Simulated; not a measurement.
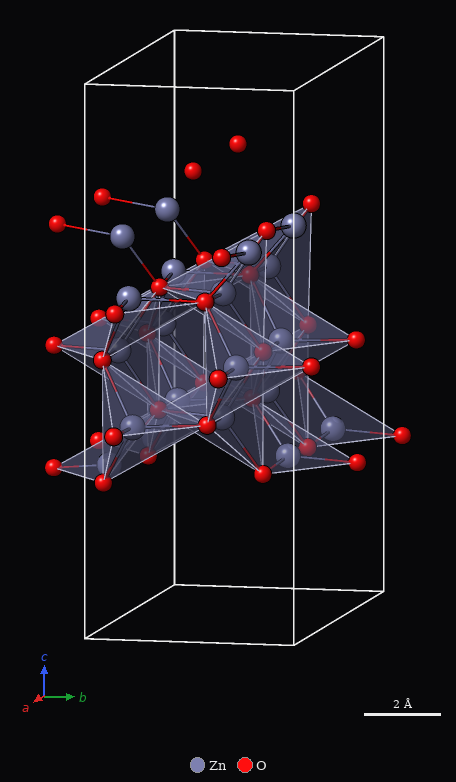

The input geometry (polyhedral view of the 2 × 1 repeat of the cell, with the vacuum cut short, seen slightly off an axis; polyhedra are completed across the faces of the cell). An atom can appear more than once, as a periodic image.

# Single-point calculation of ZnO (part 1 of 2)

ZnO (slab, 20 atoms in the cell), computed with DFT PBE, scalar-relativistic, plane waves, PAW, no spin polarisation.

The structure derives from an entry of the Crystallography Open Database. It belongs to a series of runs on one base structure; here: the substrate alone at its places in the stack. Figures and captions count atoms from 1; the log counts them from 0 in places.

### Input
```yaml
crystal:
  lattice:
    - [5.293130461, 0.0, 0.0]
    - [0.0, 5.680217882, 0.0]
    - [0.0, 0.0, 31.3163323814]
  atoms:
    - { symbol: Zn, position: [0.0106138113, 0.7596214256, 0.2567392945] }
    - { symbol: Zn, position: [0.5110583504, 0.0130585961, 0.2564029079] }
    - { symbol: O, position: [0.3592690732, 0.7141251752, 0.2486788798] }
    - { symbol: O, position: [0.8598149867, 0.0592174097, 0.2491680622] }
    - { symbol: Zn, position: [-0.0177155913, 0.2246569231, 0.3003657688] }
    - { symbol: Zn, position: [0.4829494518, 0.5461734781, 0.2992666057] }
    - { symbol: O, position: [0.3611931635, 0.2160564682, 0.3009886168] }
    - { symbol: O, position: [0.8611072594, 0.5559599025, 0.3011763284] }
    - { symbol: Zn, position: [-0.0172289274, 0.7198384392, 0.3541760746] }
    - { symbol: Zn, position: [0.4838905245, 0.050156573, 0.353642522] }
    - { symbol: O, position: [0.3623165928, 0.7165478649, 0.3532774774] }
    - { symbol: O, position: [0.8631862733, 0.0548835262, 0.3539895137] }
    - { symbol: Zn, position: [-0.0220402288, 0.2054613093, 0.4103272256] }
    - { symbol: Zn, position: [0.4820696608, 0.5514135865, 0.4052211639] }
    - { symbol: O, position: [0.3564606434, 0.2203069985, 0.4056229933] }
    - { symbol: O, position: [0.8622419289, 0.5457987867, 0.4064048268] }
    - { symbol: Zn, position: [-0.0478483455, 0.7741505929, 0.451970834] }
    - { symbol: Zn, position: [0.5565348637, 0.0850119147, 0.4527353844] }
    - { symbol: O, position: [0.3534227375, 0.730776313, 0.4566428122] }
    - { symbol: O, position: [1.0658101364, 0.3175727285, 0.498580523] }
basis:
  ecutwfc: 420
kpoints:
  mp_grid: { grid: [7, 6, 1] }
hamiltonian:
  xc: pbe
scf:
  occupations: { method: gaussian, width: 0.1 }
output:
  forces: true
  stress: true
  eigenvalues: true
efield:
  axis: 3
  dipole_correction: true
  ramp_width: 0.04
```

Machine: 8 threads of Intel Xeon (Sapphire Rapids), 32 GiB of memory available, shared host.

Run as:
```bash
dft run input.yaml --threads 8 --pin off --max-ram 20480MiB --backend cpu --events-out ev --progress --plain --runs-dir out
```

### Log
```
Engine: dft, x86_64-unknown-linux-gnu
Pseudopotentials: kind: paw
Pseudopotential: Zn, paw, valence charge 12, recommended cutoff 420 eV (normal), Zn.paw
Pseudopotential: O, paw, valence charge 6, recommended cutoff 420 eV (normal), O.paw
Functional definition: PBE
  parameter kappa = 0.804
  parameter beta = 0.06672455060314922
  exchange = pbe_x(kappa = kappa, mu = beta*pi^2/3)
  correlation = pbe_c(beta = beta)
Crystal: 20 atoms, lattice volume = 941.561 Å³
Basis set: ecut = 420 eV, 18339 PW (Γ), exchange–correlation on 72×80×432 points (8 copies of the dense FFT grid, shifted against one another)
Bands: 110, of which v1, the nominal top of the filled ones, is band 90 counted from 1 (89 counted from 0)
Symmetry: 1 space group operations
Space group: P1 (ITA 1), of the structure as read, at distance tolerance 9.8e-5 Å
k-points: 22 of 42 (time reversal used)
Non-local potential: Zn, projectors of the file, l = 0: 2, l = 1: 2, l = 2: 3, l = 3: 1
Non-local potential: O, projectors of the file, l = 0: 2, l = 1: 2, l = 2: 1
PAW form: soft (Blöchl's): semilocal exchange-correlation on the pseudo side does not see the compensation charge
PAW one-centre angular grid: Zn, 590 points (default); XC on 64 Gauss nodes
PAW one-centre angular grid: O, 110 points (default); XC on 64 Gauss nodes
Initial density: superposition of atomic densities (neutral atoms: chi_scale 0, normalization atom), corrected by the library's trained network
Initial wavefunctions: pseudopotential atomic-orbital guess
Functional: x = pbe(κ = 0.804, μ = 0.2195149727645171), c = pbe(β = 0.06672455060314922)
SCF iter   1: F=—  HF=-38858.623920 eV  |F-HF|=—  |Δ(HF+E_count)|=         —  Δρ=1.02e-2  dr2=8.96e-1  ethr=1.77e-3  p=-0.343 e·Å  D=-6.60e-2 V/Å  ΔV_dip=2.07 eV  dr2_dipole=8.89e-3  V_vac-E_F(+/−)=6.97/4.90 eV  ⟨swp⟩=8.3  Hψ=11855  notcnv=0  defer=174
efield: sawtooth ramp at fractional position 0.8536 (placed from the atoms, in the widest stretch of the axis that holds none; the zero of the levels goes with the place), width 0.0400; the density the first Hamiltonian is built on has a dipole p = -0.343 e·Å; the dipole correction subtracts the counter field D = -6.60e-2 V/Å, which shifts the + side's vacuum level by +2.07 eV against the − side's; the planar-averaged density in the ramp window peaks in size at 2.6e-6 e/Å³
preconditioner: auto → LDOS  [insulator: Δε(μ)=0.148 eV  Ē_g=11.051 eV  σ=0.100 eV  W_gap=0.60  n_scr=140 (ndim 8)  ℏωp=16.2 eV  f_vac=0.695  D(μ)=1.93/eV (n_scr^D=6)  ε∞_Penn≈3.2  β→1.0]
SCF iter   2: F=—  HF=-38858.808338 eV  |F-HF|=—  |Δ(HF+E_count)|=   1.84e-1  Δρ=2.20e-2  dr2=4.15e0  ethr=4.98e-4  p=-0.266 e·Å  D=-5.10e-2 V/Å  ΔV_dip=1.60 eV  dr2_dipole=4.29e-2  V_vac-E_F(+/−)=7.11/5.51 eV  ⟨swp⟩=2.5  Hψ=4723  notcnv=0  defer=316  recentre
SCF iter   3: F=—  HF=-38858.555284 eV  |F-HF|=—  |Δ(HF+E_count)|=   2.53e-1  Δρ=5.10e-3  dr2=9.40e-2  ethr=4.98e-4  p=-0.326 e·Å  D=-6.27e-2 V/Å  ΔV_dip=1.96 eV  dr2_dipole=2.75e-5  V_vac-E_F(+/−)=7.08/5.12 eV  ⟨swp⟩=2.3  Hψ=4398  notcnv=0  defer=311
SCF iter   4: F=—  HF=-38858.542223 eV  |F-HF|=—  |Δ(HF+E_count)|=   1.31e-2  Δρ=1.29e-3  dr2=1.26e-2  ethr=5.22e-5  p=-0.323 e·Å  D=-6.21e-2 V/Å  ΔV_dip=1.95 eV  dr2_dipole=9.34e-5  V_vac-E_F(+/−)=7.13/5.19 eV  ⟨swp⟩=2.0  Hψ=3152  notcnv=0  defer=306
SCF iter   5: F=—  HF=-38858.542877 eV  |F-HF|=—  |Δ(HF+E_count)|=   6.54e-4  Δρ=1.36e-3  dr2=8.09e-3  ethr=6.97e-6  p=-0.325 e·Å  D=-6.24e-2 V/Å  ΔV_dip=1.95 eV  dr2_dipole=2.96e-5  V_vac-E_F(+/−)=7.17/5.22 eV  ⟨swp⟩=2.0  Hψ=3901  notcnv=0  defer=306
SCF iter   6: F=—  HF=-38858.541916 eV  |F-HF|=—  |Δ(HF+E_count)|=   9.60e-4  Δρ=3.53e-4  dr2=7.18e-4  ethr=4.50e-6  p=-0.323 e·Å  D=-6.21e-2 V/Å  ΔV_dip=1.95 eV  dr2_dipole=6.59e-7  V_vac-E_F(+/−)=7.18/5.23 eV  ⟨swp⟩=2.0  Hψ=3784  notcnv=0  defer=306
SCF iter   7: F=—  HF=-38858.542054 eV  |F-HF|=—  |Δ(HF+E_count)|=   1.38e-4  Δρ=1.95e-4  dr2=2.49e-4  ethr=3.99e-7  p=-0.326 e·Å  D=-6.27e-2 V/Å  ΔV_dip=1.96 eV  dr2_dipole=7.39e-7  V_vac-E_F(+/−)=7.18/5.22 eV  ⟨swp⟩=2.0  Hψ=3947  notcnv=0  defer=306
SCF iter   8: F=—  HF=-38858.542090 eV  |F-HF|=—  |Δ(HF+E_count)|=   3.55e-5  Δρ=6.51e-5  dr2=2.75e-5  ethr=1.39e-7  p=-0.326 e·Å  D=-6.27e-2 V/Å  ΔV_dip=1.96 eV  dr2_dipole=8.70e-7  V_vac-E_F(+/−)=7.19/5.23 eV  ⟨swp⟩=2.0  Hψ=3919  notcnv=0  defer=306
SCF iter   9: F=—  HF=-38858.542257 eV  |F-HF|=—  |Δ(HF+E_count)|=   1.68e-4  Δρ=8.11e-5  dr2=3.16e-5  ethr=1.53e-8  p=-0.327 e·Å  D=-6.29e-2 V/Å  ΔV_dip=1.97 eV  dr2_dipole=9.19e-9  V_vac-E_F(+/−)=7.19/5.23 eV  ⟨swp⟩=2.0  Hψ=3996  notcnv=0  defer=310
SCF iter  10: F=—  HF=-38858.542264 eV  |F-HF|=—  |Δ(HF+E_count)|=   6.72e-6  Δρ=2.72e-5  dr2=4.95e-6  ethr=1.53e-8  p=-0.327 e·Å  D=-6.29e-2 V/Å  ΔV_dip=1.97 eV  dr2_dipole=5.13e-8  V_vac-E_F(+/−)=7.20/5.23 eV  ⟨swp⟩=2.0  Hψ=3890  notcnv=0  defer=310
SCF iter  11: F=—  HF=-38858.542265 eV  |F-HF|=—  |Δ(HF+E_count)|=   1.52e-6  Δρ=7.67e-6  dr2=5.90e-7  ethr=2.75e-9  p=-0.328 e·Å  D=-6.30e-2 V/Å  ΔV_dip=1.97 eV  dr2_dipole=3.21e-8  V_vac-E_F(+/−)=7.20/5.23 eV  ⟨swp⟩=2.0  Hψ=3892  notcnv=0  defer=310
SCF iter  12: F=—  HF=-38858.542268 eV  |F-HF|=—  |Δ(HF+E_count)|=   2.89e-6  Δρ=4.22e-6  dr2=1.51e-7  ethr=3.28e-10  p=-0.328 e·Å  D=-6.30e-2 V/Å  ΔV_dip=1.97 eV  dr2_dipole=2.46e-9  V_vac-E_F(+/−)=7.20/5.23 eV  ⟨swp⟩=2.0  Hψ=3965  notcnv=0  defer=310
SCF iter  13: F=-38858.542271 eV  HF=-38858.542270 eV  |F-HF|=9.79e-7  |Δ(HF+E_count)|=   1.53e-6  Δρ=2.31e-6  dr2=4.15e-8  ethr=5.56e-11  p=-0.328 e·Å  D=-6.30e-2 V/Å  ΔV_dip=1.97 eV  dr2_dipole=1.34e-9  V_vac-E_F(+/−)=7.20/5.23 eV  ⟨swp⟩=23.8  Hψ=14440  notcnv=0
SCF 1 converged in 13 iterations: F = -38858.542271 eV  dr2 = 4.15e-8
  greatest PAW one-centre occupation: 0.988 electrons in one spin orbital (limit 2), on the Zn atom at site 1 (counted from 0), in its partial waves of l = 2
```

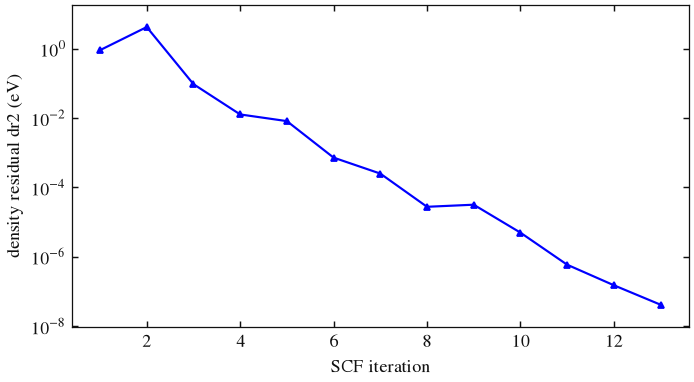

Convergence of the self-consistent field: density residual dr2 against the SCF iteration. The residual comes down, with one marked jump up, by a factor of about 5, at step 2.

```
SCF converged after 13 iterations
Free energy (F): -38858.542271 eV
Harris-Foulkes:  -38858.542270 eV  (|F-HF|=9.79e-7)
Internal energy: -38858.507575 eV  (E = F + TS)
E sigma→0 (E₀):  -38858.524923 eV
Entropy (-TS):   -0.034696 eV (-1.735 meV/atom)
Fermi energy:    -2.654082 eV
Dipole field:    D = -0.063036 V/Å  (p = -0.328003 e·Å, saw-weighted, corrected)
Work function:   Φ+ = 7.1992 eV   Φ− = 5.2251 eV
Levels:          The Fermi level and band energies are counted from a zero that moves with the ramp; work functions are not
--- Per-component energies (eV) ---
  E_band       = -1560.576101
  E_kinetic    = 3029.847734
  E_local      = -300439.928736  (includes V_loc(G=0)·N_el)
  E_nonlocal   = 6663.775191
  E_hartree    = 147502.538604
  E_xc         = -2088.975613
  E_vxc        = -1433.837668  (∫ρ·V_xc dr)
  E_paw        = -19889.864828  (= ΣΔE_a)
  E_vpaw       = -4379.039073  (= ΣTr[D̂ρ^β])
  E_aug_tail   = 0.020255  (compensation charges beyond the density's cutoff)
  E_efield     = 0.010338  (sawtooth field / dipole correction)
  E_vefield    = -6.525311  (∫n·V_field dr)
  E_ewald      = 126364.069481
  E_smearing   = -0.034696  (= −TS)
  E_closure    = -0.000000  (closes the sum)
  Σ components = -38858.542271   (vs F -38858.542271, Δ=0.00e0)
--- Forces (eV/Å), atoms counted from 1 ---
  atom   1  Zn     0.03784915    -0.03099890     0.00945597
  atom   2  Zn    -0.04640514    -0.01075536     0.01780802
  atom   3  O     -0.01974430     0.02083696    -0.05324673
  atom   4  O      0.01583378     0.01126992     0.05062318
  atom   5  Zn     0.05589877     0.07483294    -0.05833330
  atom   6  Zn    -0.05058078     0.06372616     0.11173024
  atom   7  O     -0.01350863    -0.02151160    -0.04232704
  atom   8  O      0.00917102    -0.02574013    -0.03511784
  atom   9  Zn     0.13832818    -0.15070674     0.07920882
  atom  10  Zn    -0.17526784    -0.10815621     0.11557735
  atom  11  O     -0.03085723     0.07621445    -0.44671677
  atom  12  O      0.04731572     0.05963563     0.40782151
  atom  13  Zn     0.49282225     0.63427871     0.42899932
  atom  14  Zn    -0.50522244     0.52997726     0.82266995
  atom  15  O      0.21502110    -0.07813123    -0.02739071
  atom  16  O     -0.19037179     0.07350508    -0.12473081
  atom  17  Zn     1.69126273    -0.67868030     0.53188085
  atom  18  Zn    -1.04006899    -1.30653546     0.40567508
  atom  19  O     -0.16056896     1.21014739    -0.60031451
  atom  20  O     -0.47088659    -0.34318472    -1.59327772
  max |Σ_I F_I| component: 2.39e-5 eV/Å
--- Stress (GPa, compression-positive) ---
       -1.167567      -0.105992      -0.091557
       -0.105992      -0.969133      -0.333387
       -0.091556      -0.333388      -0.759117
  P = ⅓ Tr σ = -0.9653 GPa (-9.653 kbar)
--- Band table (eV; the first three rows and the last of 22) ---
```

Time and hardware: the PBE single point behind this (20 atoms in its input) took 31 s of wall time on 8 threads of Intel Xeon Platinum 8488C (Sapphire Rapids). The machine was shared with other jobs. The program was a development build.
